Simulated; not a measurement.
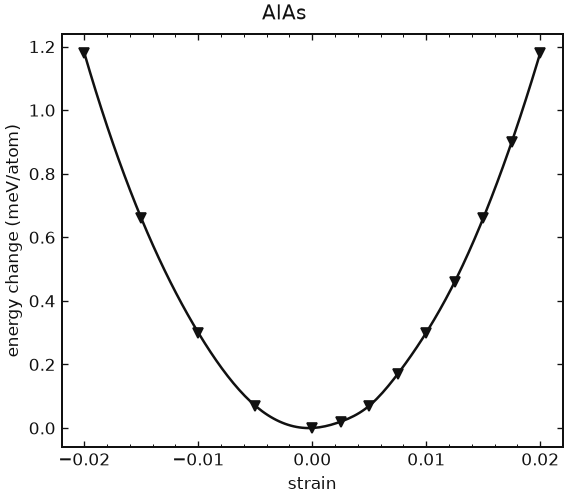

Plotted: energy change against strain for AlAs, space group P6_3mc (No. 186).

Starting cell:
```
CELL_PARAMETERS angstrom
4.00239 0.00000 0.00000
-2.00120 3.46617 0.00000
0.00000 0.00000 6.57780
ATOMIC_POSITIONS crystal
Al 0.33333 0.66667 0.00068
Al 0.66667 0.33333 0.50068
As 0.33333 0.66667 0.37532
As 0.66667 0.33333 0.87532
```

How it was computed, with an electronic-structure code: homogeneous strain of a crystal along one Voigt pattern with engineering shear, fractional coordinates fixed, by plane-wave density functional theory with PAW datasets, free energies less that of the undisturbed cell, pressure positive in compression; scalar-relativistic. Level: PBEsol, no spin polarisation.

wave cutoff 420 eV; k mesh 12×12×4; occupations Gaussian; smearing width 0.05 eV; k shift (0, 0, 0) (mesh steps); start as given; strain pattern (0, 0, 0, 0, 1, 0) (xx yy zz yz xz xy with engineering shear).

The points at strain −0.015, −0.005, 0.01 and 0.02 follow from computed ones by symmetry.

From this curve and the settings, what does the calculation give for the tensile stress summed over the strain pattern, pressure and gap on the k mesh at the same points?

The tensile stress summed over the strain pattern rises from −0.825 GPa at strain −0.0200 to 0.825 GPa at 0.0200, and changes sign near 0.0000. The pressure goes from 0.080 GPa at strain −0.0200 to 0.080 GPa at 0.0200, not monotonically, with a low of 0.069 GPa at 0.0000. The gap on the k mesh stays open and runs from 1.649 eV at strain −0.0200 to 1.649 eV at 0.0200, with its largest value, 1.663 eV, at 0.0000.

```csv
strain,tensile stress summed over the strain pattern (GPa),pressure (GPa),gap on the k mesh (eV)
-0.0200,-0.825,0.080,1.649
-0.0150,-0.619,0.076,1.655
-0.0100,-0.412,0.072,1.659
-0.0050,-0.206,0.070,1.662
0.0000,0.000,0.069,1.663
0.0025,0.103,0.069,1.663
0.0050,0.206,0.070,1.662
0.0075,0.309,0.071,1.661
0.0100,0.412,0.072,1.659
0.0125,0.516,0.074,1.657
0.0150,0.619,0.076,1.655
0.0175,0.722,0.078,1.652
0.0200,0.825,0.080,1.649
```

Keep in mind: reference crystal is not relaxed.

Run times: 9 of the runs behind this (PBEsol single point; inputs of 4 atoms) took 7.6 to 21 s of wall time each (median 21 s), on one thread of Intel Xeon Platinum 8375C (Ice Lake). Launch command: `dft run input.yaml --threads 1 --pin off --max-ram 2560MiB --backend cpu --events-out ev --progress --plain --runs-dir out`. The hosts were shared with other jobs. The program was a development build.
